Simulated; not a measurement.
**Two runs on AlN**

System: AlN (4 atoms in the cell).
Method of the first run: DFT PBE0 form with exact-exchange fraction 0.5, scalar-relativistic, plane waves, PAW, no spin polarisation.

The structure derives from an entry of the Crystallography Open Database. Text and figures count atoms from 1; the logs count them from 0 in places.

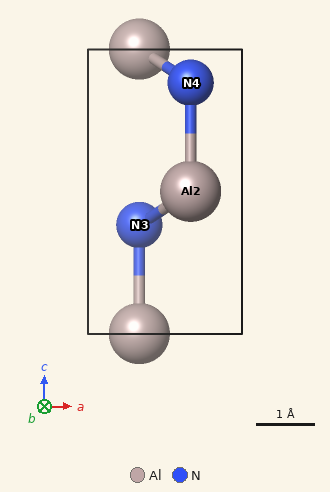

Fig. 1: The input geometry (ball-and-stick view of the cell of the calculation, along the b axis; atoms are numbered from 1 in the order of the input). An atom can appear more than once, as a periodic image. Near neighbours in the periodic cell (some may lie outside the picture): Al has 4 N at 1.89 to 1.90 Å; N has 4 Al at 1.89 to 1.90 Å.

### Input file, the first run
```yaml
crystal:
  lattice:
    - [3.110760629, 0.0, 0.0]
    - [-1.5553803145, 2.6939977298, 0.0]
    - [0.0, 0.0, 4.9787706144]
  atoms:
    - { symbol: Al, position: [0.3333333333, 0.6666666667, 0.0015708995] }
    - { symbol: Al, position: [0.6666666667, 0.3333333333, 0.5015708995] }
    - { symbol: "N", position: [0.3333333333, 0.6666666667, 0.3834291005] }
    - { symbol: "N", position: [0.6666666667, 0.3333333333, 0.8834291005] }
basis:
  ecutwfc: 420
  ecutrho_ratio: 4
kpoints:
  mp_grid: { grid: [6, 6, 4] }
hamiltonian:
  xc: { exchange: pbe, correlation: pbe, exx: { coeff: 0.5 } }
scf:
  occupations: { method: gaussian, width: 0.05 }
  n_extra_bands: 11
output:
  forces: true
  stress: true
  eigenvalues: true
  populations: true
  dos: { projected: true, de: 0.02 }
  write_density: true
  write_potential: true
  elf: true
  volumetric_format: npy
```

Launched with:
```bash
dft run input.yaml --threads 4 --pin off --max-ram 8192MiB --backend cpu --events-out ev --progress --plain --runs-dir out
```

Hardware: 4 threads of Arm Neoverse V2, 24 GiB of memory available, shared host.

### Output, shortened to warnings, some set-up lines, iterations and results (the first run)
```
Warning: output.stress: scf.convergence.dr2_threshold = 1e-7 eV (the SCF's general default) is looser than the 4e-10 eV advised for a printed stress (1e-10 eV for each atom of the cell: 4). What an SCF threshold leaves in a stress goes as its square root, and in the free energy as the threshold itself, and one threshold admits the most on a small cell: of the crystals measured, under no hybrid …
Warning: output.stress: scf.exx.energy_threshold = 1e-6 eV is looser than the 4e-8 eV advised for a stress under a hybrid functional (1e-8 eV for each atom of the cell: 4). Every SCF of the exchange loop can meet its threshold on dr2 while the loop round them stops early: no threshold on dr2 bounds what that leaves in the stress. Set scf.exx.energy_threshold to 4e-8 eV or tighter. The threshold …
Basis set: ecut = 420 eV, 809 PW (Γ), exchange–correlation on 48×48×72 points (8 copies of the dense FFT grid, shifted against one another)
Symmetry: 12 space group operations
k-points: 21 of 144 (time reversal used)
Initial density: superposition of atomic densities (neutral atoms: chi_scale 0, normalization atom), corrected by the library's trained network
[...]
SCF iter   1: F=—  HF=-1848.474854 eV  |F-HF|=—  |Δ(HF+E_count)|=         —  Δρ=9.57e-4  dr2=2.37e-4  ethr=1.77e-3  ⟨swp⟩=2.0  Hψ=2856  notcnv=0
SCF iter   2: F=-1848.475011 eV  HF=-1848.474964 eV  |F-HF|=4.68e-5  |Δ(HF+E_count)|=   1.10e-4  Δρ=4.55e-4  dr2=4.64e-5  ethr=1.48e-6  ⟨swp⟩=3.2  Hψ=660  notcnv=0  defer=12
SCF 1 stopped early in 2 iterations: F = -1848.475011 eV  dr2 = 4.64e-5
SCF iter   1: F=—  HF=-1851.378457 eV  |F-HF|=—  |Δ(HF+E_count)|=         —  Δρ=1.11e-2  dr2=2.36e-2  ethr=2.90e-6  ⟨swp⟩=7.6  Hψ=2093  notcnv=0
SCF iter   2: F=—  HF=-1851.366452 eV  |F-HF|=—  |Δ(HF+E_count)|=   1.20e-2  Δρ=4.85e-3  dr2=6.37e-3  ethr=2.90e-6  ⟨swp⟩=3.2  Hψ=950  notcnv=0
[... 9 lines ...]
SCF iter   5: F=-1851.408925 eV  HF=-1851.408925 eV  |F-HF|=1.04e-9  |Δ(HF+E_count)|=  3.14e-10  Δρ=2.52e-6  dr2=1.90e-9  ethr=1.62e-10  ⟨swp⟩=3.9  Hψ=838  notcnv=0  defer=4
SCF 3 converged in 5 iterations: F = -1851.408925 eV  dr2 = 1.90e-9
SCF iter   1: F=—  HF=-1851.408926 eV  |F-HF|=—  |Δ(HF+E_count)|=         —  Δρ=1.44e-5  dr2=5.08e-8  ethr=4.13e-9  ⟨swp⟩=5.2  Hψ=1061  notcnv=0
SCF iter   2: F=-1851.408926 eV  HF=-1851.408926 eV  |F-HF|=1.48e-9  |Δ(HF+E_count)|=   1.66e-8  Δρ=4.31e-6  dr2=3.21e-9  ethr=3.04e-10  ⟨swp⟩=2.4  Hψ=581  notcnv=0  defer=3
SCF 4 converged in 2 iterations: F = -1851.408926 eV  dr2 = 3.21e-9
  Residual-converged pass: ⟨swp⟩=3.0  Hψ=735  notcnv=0  max |occ|·‖R‖ = 6.8e-7 eV (tolerance 1.0e-6 eV)  dr2=3.31e-9  dr2_onsite=3.23e-10  max |Δocc| = 0.0e0
hybrid outer 3: dexx = +8.179e-9 eV, tail = 7.22e-9 eV, Δε = 5.03e-5 eV (about 1.34e-5 eV left of the loop's levels), ΔF = 5.62e-6 eV/Å (tail 1.68e-4)
hybrid SCF converged: 3 outer / 13 inner (+2 warm-up), last move |dexx| = 8.18e-9 eV, tail = 7.22e-9 eV
Stability not checked: this state was not tested for a lower state beside it, because the functional holds exact exchange (a hybrid, or Hartree-Fock), whose exchange loop this test does not read (fock_operator; see scf.lower_state_search)
Free energy (F): -1851.408926 eV
Frozen-core exchange: fock
Harris-Foulkes:  -1851.408926 eV  (|F-HF|=1.48e-9)
Internal energy: -1851.408926 eV  (E = F + TS)
E sigma→0 (E₀):  -1851.408926 eV
Fermi energy:    8.755966 eV
--- Per-component energies (eV) ---
  E_band       = -28.113186
  E_kinetic    = 321.265343
  E_local      = -446.721101  (includes V_loc(G=0)·N_el)
  E_nonlocal   = 106.329207
  E_hartree    = 156.870002
  E_xc         = -111.985982
  E_vxc        = -119.190327  (∫ρ·V_xc dr)
  E_exx        = -85.302424  (= α·E_x^exact, valence–valence)
  E_paw        = -1199.560703  (= ΣΔE_a)
  E_vpaw       = -32.932408  (= ΣTr[D̂ρ^β])
  E_aug_tail   = 0.000191  (compensation charges beyond the density's cutoff)
  E_ewald      = -592.042238
  E_core_change = -0.261227  (= ΣΔE_core)
  E_smearing   = -0.000000  (= −TS)
  E_closure    = 0.000007  (closes the sum)
  Σ components = -1851.408926   (vs F -1851.408926, Δ=2.27e-13)
--- Forces (eV/Å), atoms counted from 1 ---
  atom   1  Al    -0.00000000    -0.00000000    -0.00394053
  atom   2  Al    -0.00000000     0.00000000    -0.00394053
  atom   3  N     -0.00000000     0.00000000     0.00392368
  atom   4  N      0.00000000    -0.00000000     0.00392368
  max |Σ_I F_I| component: 3.37e-5 eV/Å
--- Stress (GPa, compression-positive) ---
       -6.318954       0.000000       0.000000
        0.000000      -6.318954       0.000000
        0.000000       0.000000      -6.227189
  P = ⅓ Tr σ = -6.2884 GPa (-62.884 kbar)
--- Löwdin populations: 4 sites ---
  site symbol       q [e]
     0     Al      1.8326
     1     Al      1.8326
     2      N      6.0913
     3      N      6.0913
  spilling = 0.009511 (of n_electrons = 16.000000)
```

The second run used a changed input.

### The two runs side by side

| quantity | the first run | the second run |
| --- | --- | --- |
| outcome | converged | converged |
| free energy per atom (eV) | −462.8522 | −462.4569 |
| gap on the mesh (eV) | 8.48 | 6.13 |
| pressure (GPa) | −6.29 | −3.23 |
| largest force (eV/Å) | 0.004 | 0.006 |
| SCF iterations | 15 | 13 |
| irreducible k-points | 21 | 21 |
| plane waves at Γ | 809 | 809 |
| wall time (shared host) | 9.2 s | 8.5 s |

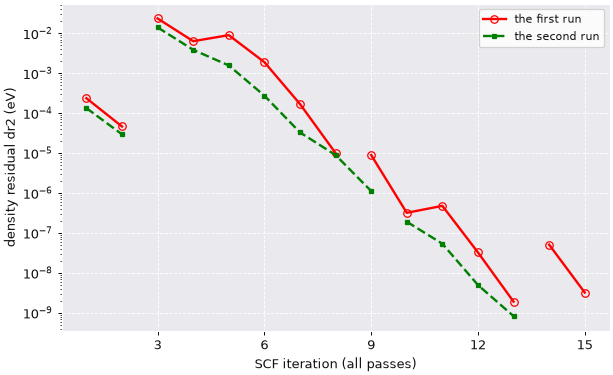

Fig. 2: Convergence of the two runs: density residual dr2 against the SCF iteration. A break in a curve parts two SCF passes. The first run takes 15 iterations in all, and the second run takes 13.

Which change of the input explains these differences?

The change (lines with − go, lines with + come):
```diff
-  xc: { exchange: pbe, correlation: pbe, exx: { coeff: 0.5 } }
+  xc: { preset: hse06, exx: { coeff: 0.35, omega: 0.20787 } }
```

The total energies belong to different methods, so their difference says nothing on which is more stable or more accurate. The gap on the mesh goes from 8.48 to 6.13 eV. The pressure goes from −6.29 to −3.23 GPa. The SCF takes 13 iterations against 15.

### Output, shortened to warnings, some set-up lines, iterations and results (the second run)
```
Warning: output.stress: scf.convergence.dr2_threshold = 1e-7 eV (the SCF's general default) is looser than the 4e-10 eV advised for a printed stress (1e-10 eV for each atom of the cell: 4). What an SCF threshold leaves in a stress goes as its square root, and in the free energy as the threshold itself, and one threshold admits the most on a small cell: of the crystals measured, under no hybrid …
Warning: output.stress: scf.exx.energy_threshold = 1e-6 eV is looser than the 4e-8 eV advised for a stress under a hybrid functional (1e-8 eV for each atom of the cell: 4). Every SCF of the exchange loop can meet its threshold on dr2 while the loop round them stops early: no threshold on dr2 bounds what that leaves in the stress. Set scf.exx.energy_threshold to 4e-8 eV or tighter. The threshold …
Basis set: ecut = 420 eV, 809 PW (Γ), exchange–correlation on 48×48×72 points (8 copies of the dense FFT grid, shifted against one another)
Symmetry: 12 space group operations
k-points: 21 of 144 (time reversal used)
Initial density: superposition of atomic densities (neutral atoms: chi_scale 0, normalization atom), corrected by the library's trained network
[...]
SCF iter   1: F=—  HF=-1848.479397 eV  |F-HF|=—  |Δ(HF+E_count)|=         —  Δρ=8.31e-4  dr2=1.34e-4  ethr=1.77e-3  ⟨swp⟩=2.0  Hψ=2856  notcnv=0
SCF iter   2: F=-1848.479628 eV  HF=-1848.479565 eV  |F-HF|=6.26e-5  |Δ(HF+E_count)|=   1.68e-4  Δρ=4.12e-4  dr2=2.95e-5  ethr=8.36e-7  ⟨swp⟩=3.4  Hψ=664  notcnv=0  defer=11
SCF 1 stopped early in 2 iterations: F = -1848.479628 eV  dr2 = 2.95e-5
SCF iter   1: F=—  HF=-1849.822375 eV  |F-HF|=—  |Δ(HF+E_count)|=         —  Δρ=8.51e-3  dr2=1.41e-2  ethr=1.84e-6  ⟨swp⟩=8.1  Hψ=2107  notcnv=0
SCF iter   2: F=—  HF=-1849.816267 eV  |F-HF|=—  |Δ(HF+E_count)|=   6.11e-3  Δρ=3.77e-3  dr2=3.87e-3  ethr=1.84e-6  ⟨swp⟩=3.8  Hψ=814  notcnv=0
[... 6 lines ...]
SCF iter   1: F=—  HF=-1849.827467 eV  |F-HF|=—  |Δ(HF+E_count)|=         —  Δρ=3.78e-5  dr2=1.91e-7  ethr=7.69e-7  ⟨swp⟩=4.0  Hψ=913  notcnv=0
SCF iter   2: F=—  HF=-1849.827467 eV  |F-HF|=—  |Δ(HF+E_count)|=   3.23e-7  Δρ=1.55e-5  dr2=5.36e-8  ethr=9.52e-10  ⟨swp⟩=4.1  Hψ=837  notcnv=0  defer=2
SCF iter   3: F=—  HF=-1849.827467 eV  |F-HF|=—  |Δ(HF+E_count)|=   1.55e-8  Δρ=6.53e-6  dr2=4.95e-9  ethr=2.60e-10  ⟨swp⟩=2.5  Hψ=614  notcnv=0  defer=3
SCF iter   4: F=-1849.827468 eV  HF=-1849.827468 eV  |F-HF|=1.82e-10  |Δ(HF+E_count)|=   1.83e-8  Δρ=1.92e-6  dr2=8.23e-10  ethr=2.57e-11  ⟨swp⟩=4.4  Hψ=1074  notcnv=0  …
SCF 3 converged in 4 iterations: F = -1849.827468 eV  dr2 = 8.23e-10
  Residual-converged pass: ⟨swp⟩=2.9  Hψ=620  notcnv=0  max |occ|·‖R‖ = 6.1e-7 eV (tolerance 6.3e-7 eV)  dr2=8.29e-10  dr2_onsite=1.19e-10  max |Δocc| = 0.0e0
hybrid outer 2: dexx = +3.105e-7 eV, tail = 1.21e-8 eV, Δε = 1.59e-3 eV (about 3.81e-5 eV left of the loop's levels), ΔF = 9.01e-4 eV/Å (tail 2.89e-4)
hybrid SCF converged: 2 outer / 11 inner (+2 warm-up), last move |dexx| = 3.10e-7 eV, tail = 1.21e-8 eV
Stability not checked: this state was not tested for a lower state beside it, because the functional holds exact exchange (a hybrid, or Hartree-Fock), whose exchange loop this test does not read (fock_operator; see scf.lower_state_search)
Free energy (F): -1849.827468 eV
Frozen-core exchange: fock
Harris-Foulkes:  -1849.827468 eV  (|F-HF|=1.82e-10)
Internal energy: -1849.827468 eV  (E = F + TS)
E sigma→0 (E₀):  -1849.827468 eV
Fermi energy:    8.940835 eV
--- Per-component energies (eV) ---
  E_band       = -1.147273
  E_kinetic    = 320.522234
  E_local      = -446.784682  (includes V_loc(G=0)·N_el)
  E_nonlocal   = 107.524219
  E_hartree    = 156.389242
  E_xc         = -149.783409
  E_vxc        = -157.012302  (∫ρ·V_xc dr)
  E_exx        = -50.309181  (= α·E_x^exact, valence–valence)
  E_paw        = -1195.157599  (= ΣΔE_a)
  E_vpaw       = -37.556176  (= ΣTr[D̂ρ^β])
  E_aug_tail   = 0.000192  (compensation charges beyond the density's cutoff)
  E_ewald      = -592.042238
  E_core_change = -0.186244  (= ΣΔE_core)
  E_smearing   = -0.000000  (= −TS)
  E_closure    = 0.000000  (closes the sum)
  Σ components = -1849.827468   (vs F -1849.827468, Δ=0.00e0)
--- Forces (eV/Å), atoms counted from 1 ---
  atom   1  Al     0.00000000    -0.00000000    -0.00594548
  atom   2  Al     0.00000000     0.00000000    -0.00594548
  atom   3  N     -0.00000000     0.00000000     0.00592045
  atom   4  N      0.00000000    -0.00000000     0.00592045
  max |Σ_I F_I| component: 5.01e-5 eV/Å
--- Stress (GPa, compression-positive) ---
       -3.254208       0.000000       0.000000
        0.000000      -3.254208       0.000000
        0.000000       0.000000      -3.172858
  P = ⅓ Tr σ = -3.2271 GPa (-32.271 kbar)
--- Löwdin populations: 4 sites ---
  site symbol       q [e]
     0     Al      1.8529
     1     Al      1.8529
     2      N      6.0747
     3      N      6.0747
  spilling = 0.009052 (of n_electrons = 16.000000)
```

For both runs: Warnings: the exchange loop's threshold is looser than advised for the stress; the SCF threshold is looser than advised for the printed stress. For the first run: The cell is under a tension of 6.3 GPa at this level, so it is not at its volume of zero pressure.
